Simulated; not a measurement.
AlGaAs₂

The calculation's input:

```
crystal:
  lattice:
    - [2.0056614335, 1.1579691685, 6.5458783057]
    - [-2.0056614335, 1.1579691685, 6.5458783057]
    - [0.0, -2.3159383371, 6.5458783057]
  atoms:
    - { symbol: Al, position: [1.0048511429, 1.0048511429, 1.0048511429] }
    - { symbol: Ga, position: [0.5000834002, 0.5000834002, 0.5000834002] }
    - { symbol: As, position: [0.1237006695, 0.1237006695, 0.1237006695] }
    - { symbol: As, position: [0.6246210114, 0.6246210114, 0.6246210114] }
basis:
  ecutwfc: 420
kpoints:
  mp_grid: { grid: [12, 12, 12] }
hamiltonian:
  xc: lda
scf:
  occupations: { method: gaussian, width: 0.05 }
output:
  forces: true
  stress: true
  eigenvalues: true
  write_density: true
  write_potential: true
  elf: true
  volumetric_format: npy
```

Launched as:

```sh
dft run input.yaml --threads 2 --pin off --max-ram 5120MiB --backend cpu --events-out ev --progress --plain --runs-dir out
```

Below, planes, directions and counts refer to the conventional cell (a = 4.01 Å, b = 4.01 Å, c = 19.64 Å, α = 90.00°, β = 90.00°, γ = 120.00°).

Space group R3m; a cell that goes back to a database of computed crystals (as listed there, or changed since), not necessarily the ambient phase; not relaxed (largest force 1.5 eV/Å).

Method: DFT LDA, scalar-relativistic, plane waves, PAW.

### What can the converged valence pseudo-density and electron localisation function tell about the bonding?

Al–As (2.33 Å): ρ at the midpoint is about 0.57 e/Å³; the ELF is about 0.90 at the midpoint.
Ga–As (2.45 Å): the density is about 0.48 e/Å³ at the midpoint; the ELF peaks at about 0.75 between the atoms (a shared electron pair).

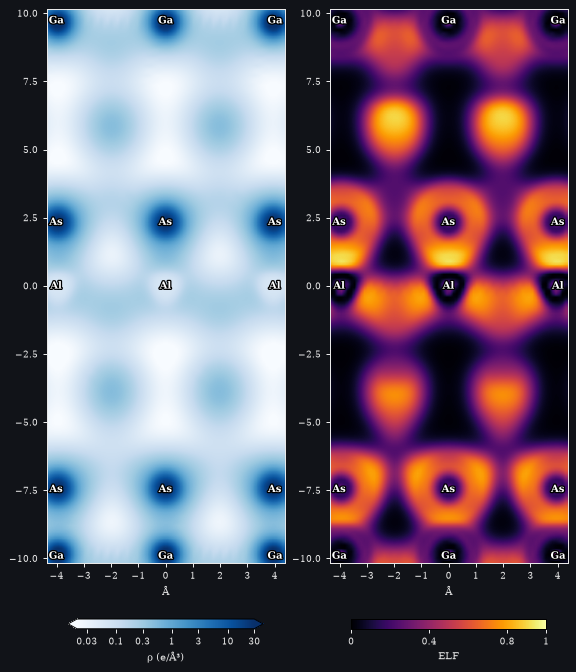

Computed valence pseudo-density and electron localisation function on the (100) plane of the conventional cell, in this order. 

Core electrons are frozen (PAW), and the valence fields are smoothed inside the atomic spheres.

Cost: the LDA single point behind this (4 atoms in its input) took 31 s (wall time) on 2 threads of Arm Neoverse V1, with a peak memory of 0.61 GiB. The host was shared, and the program was a development build.
